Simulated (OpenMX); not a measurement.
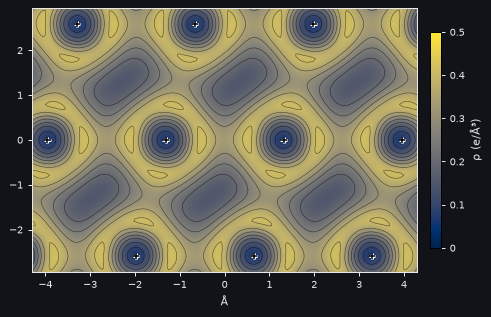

The valence charge density (pseudo) on a plane through atoms (crosses mark nuclei in the plane).

Theory: Kohn-Sham DFT of a periodic cell, PBE, OpenMX 2013 PBE set (OpenMX).

Candidates:
A. Si, a = 2.63 Å, b = 2.64 Å, c = 2.66 Å, α = 60.53°, β = 76.03°, γ = 60.26°. Space group P-1; a structure from a database of computed crystals, not necessarily the ambient phase; changed on purpose from its base cell (cell strained at random at fixed volume); computed pressure about 4 GPa in this cell.
B. NbRu, a = 3.00 Å, b = 3.00 Å, c = 3.38 Å, α = 90.00°, β = 90.00°, γ = 90.00°. Space group P1; changed on purpose from its base cell (atoms moved at random by about 0.05 A); not relaxed (largest force 0.6 eV/Å); computed pressure about 20 GPa in this cell.
C. I, a = 2.92 Å, b = 4.14 Å, c = 4.39 Å, α = 63.66°, β = 72.50°, γ = 89.74°. Space group P-1; a structure from a database of computed crystals, not necessarily the ambient phase; changed on purpose from its base cell (cell strained at random at fixed volume).

Q: Which candidate gave the map?

A: Candidate A: Si on the (011) plane of the conventional cell, which holds Si. Si–Si (2.63 Å): ρ is about 0.33 e/Å³ halfway.

Run times: 3 timed runs behind this (PBE single point) took 30 s to 2.1 min of wall time each, on one thread of Arm Neoverse V1. Launch command of the longest: `openmx NbRu.dat -nt 1 > NbRu.std`. The hosts were shared with other jobs.
